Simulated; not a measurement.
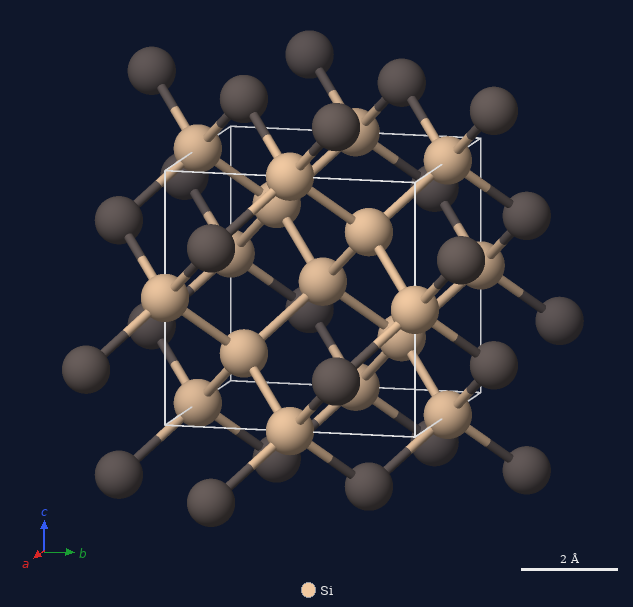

The figure gives a ball-and-stick picture of the atoms, viewed slightly off an axis. The drawn cell (a repeat of the simulation cell) is outlined; an atom on or near a face, edge or corner is repeated at each equivalent position. Bonded atoms from the next cells complete the picture, in fainter colours.

Si, a = 5.389 Å, b = 5.444 Å, c = 5.444 Å, α = 90.00°, β = 90.00°, γ = 90.00°. Strictly the space group is I4_1/amd (No. 141, within 0.01 Å). It is a distorted form of a face-centred cubic structure, space group Fd-3m (No. 227) within 0.25 Å: diamond. The structure comes from a structure listed in the Materials Project. The cell was then strained or its atoms displaced on purpose. It was run through an electronic-structure code as a DFT input.

This one geometry was computed with an electronic-structure code (DFT, plane waves, PAW) at three levels of theory: r2SCAN, PBE and HSE06. It was relaxed with r2SCAN and then strained.

Q: How does the band gap change with the level of theory?

A: PBE: a gap of 0.46 eV, indirect; r2SCAN: a gap of 0.64 eV, indirect; HSE06: a gap of 1.01 eV, indirect.

Q: Collect the results in a table.

A:
| level | cutoff (eV) | k-mesh of the run's cell | gap (eV) | pressure (GPa) |
| --- | --- | --- | --- | --- |
| r2SCAN | 500 | 8×8×8 | 0.64 | 1.0 |
| PBE | 420 | 8×8×8 | 0.46 | 2.3 |
| HSE06 | 420 | 6×6×6 | 1.01 | 0.8 |

Gaps are taken on the k-mesh, the band path or extra points of each run.

Wall times with 2 atoms in the input: PBE single point, 0.49 s; r2SCAN single point, 1.1 s; HSE06 single point, 13 s. They ran on 4 threads of Arm Neoverse V2. Launch command: `dft run input.yaml --threads 4 --pin off --max-ram 5529MiB --backend cpu --events-out ev --progress --plain --runs-dir out`. This isn't a like-for-like benchmark. The hosts were shared with other jobs. The program was a development build.
